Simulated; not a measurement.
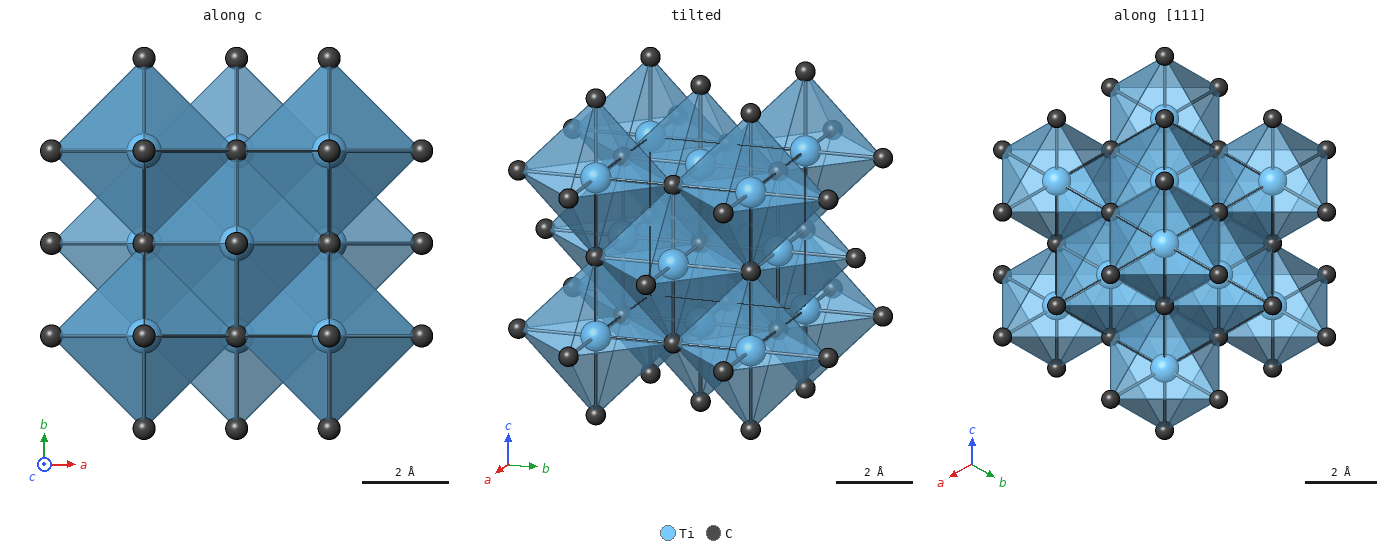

Crystal structure, polyhedral style, seen along the c axis, slightly off an axis and along [111]. The edges of the conventional unit cell are marked. Some neighbours outside the box are added.

Cell constants: a = 4.33 Å, b = 4.33 Å, c = 4.33 Å, α = 90.00°, β = 90.00°, γ = 90.00°.

The composition is TiC.

Q: Lattice type?

A: Face-centred cubic.

Q: Name the space group.

A: Fm-3m (No. 225), with Ti on 4a and C on 4b.

Q: Which known structure type is this?

A: Rock salt (NaCl type).

Q: What is the coordination of C?

A: Each C has six Ti in an octahedral arrangement at about 2.2 Å.

Q: How do the bonded atoms link up through the crystal?

A: The bonds build a three-dimensional framework.

Q: What polyhedra appear, and what do they share?

A: The polyhedra are TiC6 octahedra; they share corners and edges.

The starting point was a structure as deposited in the Crystallography Open Database. Earlier steps of the study, as a rule a relaxation of our own, may have changed the cell and positions, so they can lie some per cent off the listed ones. It was the input of a calculation with the program.

A run of the PBE single point behind this (2 atoms in its input) needed 0.23 s of wall time on 4 threads of Intel Xeon 6975P-C (Granite Rapids), with a peak memory of 0.39 GiB. Launch command: `dft run input.yaml --threads 4 --pin off --max-ram 5120MiB --backend cpu --events-out ev --progress --plain --runs-dir out`. The host was shared with other jobs. The program was a development build.
